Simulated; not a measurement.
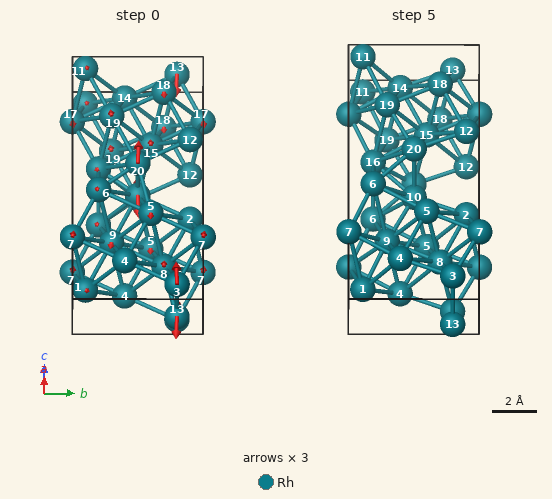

The structure of an interface cell of composition Rh before (left) and after (right) a relaxation, at one scale. The red arrows give the displacements (the part carried along by the change of the cell is left out), magnified 3 times.

The picture is a ball-and-stick view of the cell of the calculation (origin shifted), seen from a free direction.

Case: symmetric tilt boundary Sigma 5 (3 1 0), mirror between planes, shift [0.5, 0].

Level of theory: DFT PBE, scalar-relativistic, plane waves, PAW.

Input file:
```yaml
crystal:
  lattice:
    - [3.8299780577, 0.0, 0.0]
    - [0.0, 6.0557270253, 0.0]
    - [0.0, 0.0, 12.4114540507]
  atoms:
    - { symbol: Rh, position: [0.0, 0.6, 0.0731871584] }
    - { symbol: Rh, position: [0.0, 0.4, 0.3659357921] }
    - { symbol: Rh, position: [0.5, 0.3, 0.0243957195] }
    - { symbol: Rh, position: [0.5, 0.9, 0.1219785974] }
    - { symbol: Rh, position: [0.5, 0.1, 0.3171443531] }
    - { symbol: Rh, position: [0.5, 0.7, 0.414727231] }
    - { symbol: Rh, position: [0.5, 0.5, 0.2195614753] }
    - { symbol: Rh, position: [0.0, 0.2, 0.1707700363] }
    - { symbol: Rh, position: [0.0, 0.8, 0.2683529142] }
    - { symbol: Rh, position: [0.0, 0.0, 0.46351867] }
    - { symbol: Rh, position: [0.5, 0.6, 0.914727231] }
    - { symbol: Rh, position: [0.5, 0.4, 0.6219785974] }
    - { symbol: Rh, position: [0.0, 0.3, 0.96351867] }
    - { symbol: Rh, position: [0.0, 0.9, 0.8659357921] }
    - { symbol: Rh, position: [0.0, 0.1, 0.6707700363] }
    - { symbol: Rh, position: [0.0, 0.7, 0.5731871584] }
    - { symbol: Rh, position: [0.0, 0.5, 0.7683529142] }
    - { symbol: Rh, position: [0.5, 0.2, 0.8171443531] }
    - { symbol: Rh, position: [0.5, 0.8, 0.7195614753] }
    - { symbol: Rh, position: [0.5, 0.0, 0.5243957195] }
basis:
  ecutwfc: 420
kpoints:
  mp_grid: { grid: [10, 6, 3] }
hamiltonian:
  xc: pbe
scf:
  occupations: { method: gaussian, width: 0.1 }
output:
  forces: true
  stress: true
  eigenvalues: true
  populations: true
relax:
  adjacent_minimum: "off"
  f_tol: 0.02
  max_steps: 60
  cell: { fix: [a, b, alpha, beta, gamma], stress_tol: 0.1 }
```

Command:
```bash
dft run input.yaml --threads 4 --pin off --max-ram 11264MiB --backend cpu --events-out ev --progress --plain --runs-dir out
```

> Summarise the run.

The largest moves relative to the cell, 0.39 Å, are those of Rh3, Rh10, Rh13 and Rh20. Rh13 goes along −c. Cell: a unchanged at 3.830 Å, b unchanged at 6.056 Å, c 12.411 → 13.019 Å (+4.9 %). Volume +4.9 %. Among the contacts that change: Rh10–Rh15 2.643 → 3.245 Å, Rh10–Rh20 2.059 → 2.477 Å, Rh10–Rh16 2.270 → 2.607 Å, Rh11–Rh17 2.708 → 2.874 Å. After 4 accepted moves (5 points after the start) the energy has fallen by 8.624 eV per cell of the calculation. The largest force component goes from 9.9 to 0.019 eV/Å. The pressure goes from 24.26 to 0.20 GPa. The SCF was repeated once at an unchanged geometry on a basis and grid sized afresh for the cell, which shifted the energy by 10.2 meV per cell of the calculation at most.

A run of the PBE cell relaxation behind this (20 atoms in its input) needed 3.6 min of wall time on 4 threads of Intel Xeon 6975P-C (Granite Rapids), with a peak memory of 2.8 GiB. The host was shared with other jobs. The program was a development build.
